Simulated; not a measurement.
# Geometry relaxation, with input and output: AlGaN$_{2}$

The run: geometry relaxation of AlGaN$_{2}$ (P3m1, 4 atoms in the cell). Method and program: DFT LDA, scalar-relativistic, plane waves, PAW, no spin polarisation.

The structure derives from a Materials Project entry. It belongs to a series of runs on one base structure; here: equal strain along all axes, cell held, atoms relaxed: +4.0 %. Figures and captions count atoms from 1; the log counts them from 0 in places.

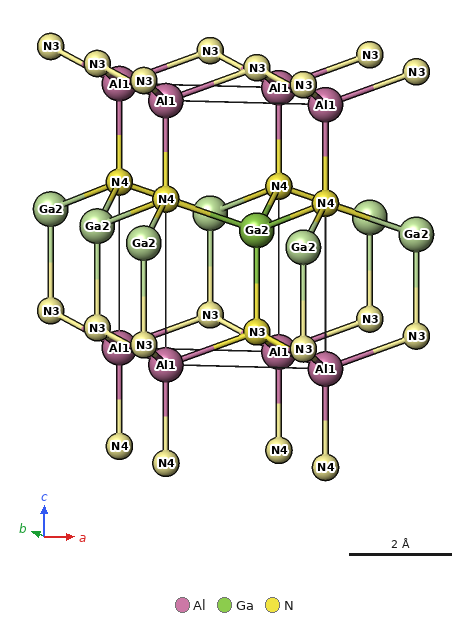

The input geometry (ball-and-stick view of the cell of the calculation, seen slightly off an axis; neighbours outside the cell are drawn fainter; atoms are numbered from 1 in the order of the input). An atom can appear more than once, as a periodic image.

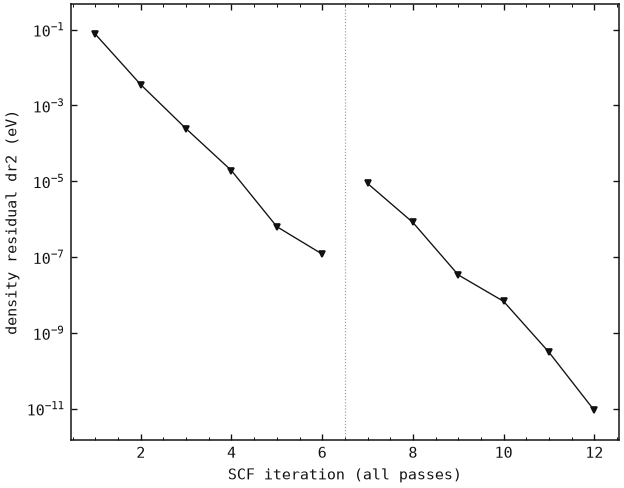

Convergence of the self-consistent field: density residual dr2 against the SCF iteration. The dotted lines part the SCF passes of the relaxation: geometry steps, rejected trials and re-solves on a re-selected basis. The passes take 6 and 6 iterations.

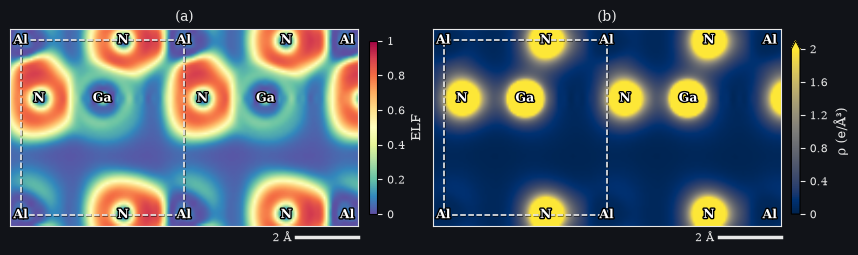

(a) electron localisation function; (b) valence charge density (pseudo) on the (110) plane of the conventional cell. The section cuts through Al, Ga and N sites. Ga–N (1.99 Å): the density is about 0.69 e/Å³ at the midpoint; the ELF is about 0.45 at the midpoint. Away from the nuclei the density in this plane falls to 0.03 e/Å³ at its lowest. In a PAW calculation such maps are meaningful between the atoms, not at the nuclei.

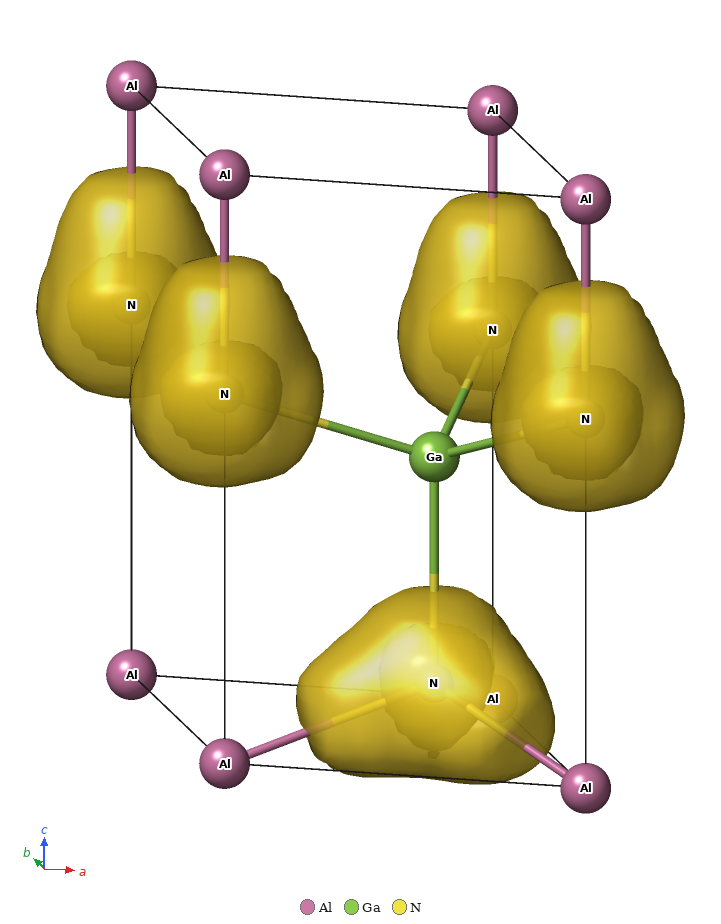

Isosurface of the ELF at 0.75 (yellow), seen slightly off an axis. Only the valence region is drawn (cores and ρ < 0.01 e/Å³ removed). Sticks mark near contacts. The outline is the cell set on symmetry axes. Values along some short contacts: Al–N (1.96 Å): the ELF peaks at about 0.90 between the atoms, which marks a polar covalent bond. Ga–N (1.99 Å): the ELF is about 0.45 at the midpoint.

The input and output of the run follow.

**The input**
```yaml
crystal:
  lattice:
    - [3.2441780989, 0.0, 0.0]
    - [-1.6220890495, 2.8095406481, 0.0]
    - [0.0, 0.0, 5.2541765115]
  atoms:
    - { symbol: Al, position: [0.0, 0.0, 0.9992837789] }
    - { symbol: Ga, position: [0.6666666667, 0.3333333333, 0.4974478504] }
    - { symbol: "N", position: [0.6666666667, 0.3333333333, 0.1129870515] }
    - { symbol: "N", position: [0.0, 0.0, 0.6266813292] }
basis:
  ecutwfc: 420
kpoints:
  mp_grid: { grid: [12, 12, 6] }
hamiltonian:
  xc: lda
scf:
  occupations: { method: gaussian, width: 0.02 }
output:
  forces: true
  stress: true
  eigenvalues: true
  write_density: true
  write_potential: true
  elf: true
  volumetric_format: npy
relax:
  adjacent_minimum: "off"
  f_tol: 0.008
  max_steps: 40
```

Launched with:
```bash
dft run input.yaml --threads 1 --pin off --max-ram 2560MiB --backend cpu --events-out ev --progress --plain --runs-dir out
```

**The program's output**
```
Warning: output.stress: scf.convergence.dr2_threshold = 6.4e-8 eV (the default of a walk held to its f_tol) is looser than the 4e-10 eV advised for a printed stress (1e-10 eV for each atom of the cell: 4). What an SCF threshold leaves in a stress goes as its square root, and in the free energy as the threshold itself, and one threshold admits the most on a small cell: of the crystals measured, under no hybrid functional and no lock of the moments, on runs that ended without the residual-converged pass, on stresses that held no estimate of that error, the worst erred by over 100 MPa in a component at 1e-7 eV an atom and by under 5 at 1e-10. Every solve of this run answers to scf.convergence.dr2_threshold, and the tensor of one is reported: a single SCF on the reported geometry and on this run's grids (its basis.xc_grid and basis.ecutrho_ratio typed), with scf.convergence.dr2_threshold at 4e-10 eV or tighter, prints it and tightens no other solve. Else set scf.convergence.dr2_threshold to 4e-10 eV or tighter. The threshold is an SCF's pass mark: one that does not reach it within its budget of iterations ends unconverged, or closes short of it on a stop that the run arms, and scf.convergence.dr2_threshold's page says what that costs each kind of run
Engine: dft, x86_64-unknown-linux-gnu
Pseudopotentials: kind: paw
Pseudopotential: Al, paw, valence charge 3, recommended cutoff 420 eV (normal), Al.paw
Pseudopotential: Ga, paw, valence charge 13, recommended cutoff 420 eV (normal), Ga.paw
Pseudopotential: N, paw, valence charge 5, recommended cutoff 420 eV (normal), N.paw
Functional definition: SPW92
  exchange = slater_x
  correlation = pw_c
Crystal: 4 atoms, lattice volume = 47.890 Å³
Basis set: ecut = 420 eV, 941 PW (Γ)
Bands: 17, of which v1, the nominal top of the filled ones, is band 13 counted from 1 (12 counted from 0)
Symmetry: 6 space group operations
Space group: P3m1 (ITA 156), of the structure as read, at distance tolerance 3.6e-5 Å
k-points: 100 of 864 (time reversal used)
Non-local potential: Al, projectors of the file, l = 0: 2, l = 1: 2, l = 2: 1
Non-local potential: Ga, projectors of the file, l = 0: 2, l = 1: 2, l = 2: 3, l = 3: 1
Non-local potential: N, projectors of the file, l = 0: 2, l = 1: 2, l = 2: 1
PAW form: soft (Blöchl's): semilocal exchange-correlation on the pseudo side does not see the compensation charge
PAW frozen core: Al, regenerated for the run's functional, and the local potential with it (the file was generated under x = pbe(κ = 0.804, μ = 0.2195149727645171), c = pbe(β = 0.06672455060314922))
PAW frozen core: Ga, regenerated for the run's functional, and the local potential with it (the file was generated under x = pbe(κ = 0.804, μ = 0.2195149727645171), c = pbe(β = 0.06672455060314922))
PAW frozen core: N, regenerated for the run's functional, and the local potential with it (the file was generated under x = pbe(κ = 0.804, μ = 0.2195149727645171), c = pbe(β = 0.06672455060314922))
PAW one-centre angular grid: Al, 110 points (default); XC on 64 Gauss nodes
PAW one-centre angular grid: Ga, 590 points (default); XC on 64 Gauss nodes
PAW one-centre angular grid: N, 110 points (default); XC on 64 Gauss nodes
Initial density: superposition of atomic densities (neutral atoms: chi_scale 0, normalization atom), corrected by the library's trained network
Initial wavefunctions: pseudopotential atomic-orbital guess
Functional: x = slater, c = lda
SCF iter   1: F=—  HF=-4971.592859 eV  |F-HF|=—  |Δ(HF+E_count)|=         —  Δρ=1.19e-2  dr2=7.52e-2  ethr=1.77e-3  ⟨swp⟩=6.1  Hψ=8722  notcnv=0
preconditioner: auto → none  [insulator: Δε(μ)=2.144 eV  Ē_g=14.889 eV  σ=0.020 eV  W_gap=1.00  n_scr=10 (ndim 8)  ℏωp=27.4 eV  f_vac=0.000  D(μ)=0.00/eV (n_scr^D=0)  ε∞_Penn≈4.4]
SCF iter   2: F=—  HF=-4971.572576 eV  |F-HF|=—  |Δ(HF+E_count)|=   2.03e-2  Δρ=3.01e-3  dr2=3.52e-3  ethr=2.89e-4  ⟨swp⟩=2.5  Hψ=3175  notcnv=0
SCF iter   3: F=—  HF=-4971.571414 eV  |F-HF|=—  |Δ(HF+E_count)|=   1.16e-3  Δρ=1.14e-3  dr2=2.42e-4  ethr=1.36e-5  ⟨swp⟩=2.4  Hψ=2851  notcnv=0
SCF iter   4: F=—  HF=-4971.571348 eV  |F-HF|=—  |Δ(HF+E_count)|=   6.63e-5  Δρ=2.16e-4  dr2=1.90e-5  ethr=9.31e-7  ⟨swp⟩=2.8  Hψ=2979  notcnv=0
iter 5 did not close the SCF: its close was put off for the readings that it lacked (scf_convergence_deferred on its scf_iter line)
SCF iter   5: F=-4971.571325 eV  HF=-4971.571325 eV  |F-HF|=2.21e-7  |Δ(HF+E_count)|=   2.25e-5  Δρ=4.68e-5  dr2=6.31e-7  ethr=7.32e-8  ⟨swp⟩=2.0  Hψ=2995  notcnv=0
SCF iter   6: F=-4971.571325 eV  HF=-4971.571325 eV  |F-HF|=9.75e-8  |Δ(HF+E_count)|=   1.84e-8  Δρ=1.02e-5  dr2=1.19e-7  ethr=2.43e-9  ⟨swp⟩=6.0  Hψ=10324  notcnv=0
SCF 1 converged in 6 iterations: F = -4971.571325 eV  dr2 = 1.19e-7
  greatest PAW one-centre occupation: 0.995 electrons in one spin orbital (limit 2), on the Ga atom at site 1 (counted from 0), in its partial waves of l = 2
relax step   1: F+E_penalty+E_count = -4971.57132511 eV  Δ(F+E_penalty+E_count) = +0.000e0 eV  max|allowed force component| = 2.923e-2 eV/Å  Δτ_max = 0.0000 Å  (6 SCF iters, dr2 threshold 1.60e-6 eV, accepted)
Initial density: handed on by an earlier stage of this run
Initial wavefunctions: those handed on with the density
iter 1 solved again at ethr=3.30e-8 eV; its pass at ethr=3.10e-3 eV (dr2=8.59e-6 eV) is discarded
SCF iter   1: F=—  HF=-4971.571361 eV  |F-HF|=—  |Δ(HF+E_count)|=         —  Δρ=1.88e-4  dr2=8.73e-6  ethr=3.30e-8  ⟨swp⟩=1.0  Hψ=5863  notcnv=0
preconditioner: auto → none  [insulator: Δε(μ)=2.235 eV  Ē_g=14.906 eV  σ=0.020 eV  W_gap=1.00  n_scr=10 (ndim 8)  ℏωp=27.4 eV  f_vac=0.000  D(μ)=0.00/eV (n_scr^D=0)  ε∞_Penn≈4.4]
SCF iter   2: F=—  HF=-4971.571358 eV  |F-HF|=—  |Δ(HF+E_count)|=   2.98e-6  Δρ=7.01e-5  dr2=8.14e-7  ethr=3.30e-8  ⟨swp⟩=2.8  Hψ=2984  notcnv=0
iter 3 did not close the SCF: its close was put off for the readings that it lacked (scf_convergence_deferred on its scf_iter line)
SCF iter   3: F=-4971.571358 eV  HF=-4971.571358 eV  |F-HF|=7.90e-9  |Δ(HF+E_count)|=   2.33e-7  Δρ=1.33e-5  dr2=3.37e-8  ethr=3.13e-9  ⟨swp⟩=2.8  Hψ=3186  notcnv=0
iter 4 did not close the SCF: its close was put off for the readings that it lacked (scf_convergence_deferred on its scf_iter line)
SCF iter   4: F=-4971.571358 eV  HF=-4971.571358 eV  |F-HF|=6.12e-9  |Δ(HF+E_count)|=   7.06e-9  Δρ=4.10e-6  dr2=6.74e-9  ethr=1.29e-10  ⟨swp⟩=2.0  Hψ=2985  notcnv=0
iter 5 did not close the SCF: its close was put off for the readings that it lacked (scf_convergence_deferred on its scf_iter line)
SCF iter   5: F=-4971.571358 eV  HF=-4971.571358 eV  |F-HF|=1.03e-10  |Δ(HF+E_count)|=   1.17e-9  Δρ=9.56e-7  dr2=3.07e-10  ethr=2.59e-11  ⟨swp⟩=2.0  Hψ=2982  notcnv=0
SCF iter   6: F=-4971.571358 eV  HF=-4971.571358 eV  |F-HF|=7.28e-12  |Δ(HF+E_count)|=  8.37e-11  Δρ=2.09e-7  dr2=8.93e-12  ethr=1.18e-12  ⟨swp⟩=4.0  Hψ=8407  notcnv=0
SCF 2 converged in 6 iterations: F = -4971.571358 eV  dr2 = 8.93e-12
relax step   2: F+E_penalty+E_count = -4971.57135796 eV  Δ(F+E_penalty+E_count) = -3.286e-5 eV  max|allowed force component| = 7.584e-3 eV/Å  Δτ_max = 0.0009 Å  (6 SCF iters, accepted)
SCF converged after 6 iterations
Free energy (F): -4971.571358 eV
Harris-Foulkes:  -4971.571358 eV  (|F-HF|=7.28e-12)
Internal energy: -4971.571358 eV  (E = F + TS)
E sigma→0 (E₀):  -4971.571358 eV
Fermi energy:    8.145734 eV
--- Per-component energies (eV) ---
  E_band       = -33.176288
  E_kinetic    = 397.835937
  E_local      = -2635.927679  (includes V_loc(G=0)·N_el)
  E_nonlocal   = 533.828312
  E_hartree    = 1187.404942
  E_xc         = -225.646554
  E_vxc        = -238.277585  (∫ρ·V_xc dr)
  E_paw        = -2596.430827  (= ΣΔE_a)
  E_vpaw       = -465.445330  (= ΣTr[D̂ρ^β])
  E_aug_tail   = 0.000109  (compensation charges beyond the density's cutoff)
  E_ewald      = -1634.579883
  E_core_change = 1.944285  (= ΣΔE_core)
  E_smearing   = -0.000000  (= −TS)
  E_closure    = -0.000000  (closes the sum)
  Σ components = -4971.571358   (vs F -4971.571358, Δ=0.00e0)
--- Forces (eV/Å), atoms counted from 1 ---
  atom   1  Al     0.00000000     0.00000000    -0.00697701
  atom   2  Ga     0.00000000    -0.00000000     0.00758598
  atom   3  N      0.00000000     0.00000000    -0.00486585
  atom   4  N      0.00000000     0.00000000     0.00426665
  max |Σ_I F_I| component: 9.78e-6 eV/Å
--- Stress (GPa, compression-positive) ---
      -19.295178      -0.000000      -0.000000
       -0.000000     -19.295178      -0.000000
       -0.000000      -0.000000     -18.688492
  P = ⅓ Tr σ = -19.0929 GPa (-190.929 kbar)
--- Band table (eV; the first three rows and the last of 100) ---
  k-point 0: bands = ["-7.8179", "-6.9718", "-6.2352", "-6.2352", "-6.0310", "-6.0310", "-4.9848", "0.8999", "6.0717", "6.0717", "6.9598", "7.0283", "7.0283", "9.2630", "11.8259", "16.0476", "16.8160"]
  k-point 1: bands = ["-7.7481", "-6.9688", "-6.2352", "-6.2352", "-6.0313", "-6.0313", "-5.1769", "1.2703", "6.1126", "6.1126", "6.2814", "6.9826", "6.9826", "9.8404", "11.8946", "15.8742", "16.8100"]
  k-point 2: bands = ["-7.5840", "-6.9582", "-6.2353", "-6.2353", "-6.0317", "-6.0317", "-5.5650", "2.1984", "5.0395", "6.2109", "6.2109", "6.8771", "6.8771", "10.7475", "12.0148", "15.5100", "16.3462"]
  k-point 99: bands = ["-7.1673", "-6.4495", "-6.1590", "-6.0841", "-6.0476", "-5.0319", "-4.1978", "1.2322", "2.3380", "3.2466", "3.4487", "5.8686", "6.0395", "12.9197", "13.6792", "13.7948", "14.2899"]
--- Relaxed structure (2 steps of the walk, 2 accepted, 0 SCFs on fresh bases) ---
  F+E_penalty+E_count = -4971.57135796 eV   max|allowed force component| = 7.584e-3 eV/Å
  atoms:
    - { symbol: Al, position: [-2.7759853909834746e-17, -5.844258569962317e-21, 0.9991148900011496] }
    - { symbol: Ga, position: [0.6666666666666666, 0.33333333333333337, 0.49762606002212584] }
    - { symbol: N, position: [0.6666666666666666, 0.33333333333333337, 0.11304733261045814] }
    - { symbol: N, position: [-2.775733876953663e-17, -2.4085130286934597e-21, 0.6266117273662665] }
```

**Trajectory as extended XYZ (Å, eV, eV/Å), 2 frames, from step=1 to step=2**
```
4
Lattice="3.2442 0.0000 0.0000 -1.6221 2.8095 0.0000 0.0000 0.0000 5.2542" Properties=species:S:1:pos:R:3:forces:R:3 step=1 energy=-4971.57132
Al    0.0000    0.0000    5.2504    0.0000   0.0000  -0.0285
Ga    1.6221    0.9365    2.6137    0.0000   0.0000   0.0292
N     1.6221    0.9365    0.5937    0.0000   0.0000   0.0035
N     0.0000    0.0000    3.2927    0.0000   0.0000  -0.0044
4
Lattice="3.2442 0.0000 0.0000 -1.6221 2.8095 0.0000 0.0000 0.0000 5.2542" Properties=species:S:1:pos:R:3:forces:R:3 step=2 energy=-4971.57136
Al    0.0000    0.0000    5.2495    0.0000   0.0000  -0.0070
Ga    1.6221    0.9365    2.6146    0.0000   0.0000   0.0076
N     1.6221    0.9365    0.5940    0.0000   0.0000  -0.0049
N     0.0000    0.0000    3.2923    0.0000   0.0000   0.0043
```

**Summary**

| quantity | value |
| --- | --- |
| outcome | converged |
| space group (tolerance 0.01 Å) | P3m1 (156) |
| electrons treated | 26 |
| free energy | −4971.5714 eV |
| Fermi energy | 8.146 eV |
| gap on the k-point mesh | 2.23 eV |
| pressure | −19.09 GPa |
| final volume | 47.89 Å³ |
| largest force (length of the vector) at the end | 0.008 eV/Å |
| final cell | a = 3.244 Å, b = 3.244 Å, c = 5.254 Å, α = 90.00°, β = 90.00°, γ = 120.00° |
| hardware | 1 thread of Oxide Virtual Turin-like (Zen 5), 32 GiB of memory available, shared host |
| wall time | 18 s |
| peak memory | 0.43 GiB |

**Remarks**

The program warns: the SCF threshold is looser than advised for the printed stress. The cell is under a tension of 19.1 GPa at this level, so it is not at its volume of zero pressure.
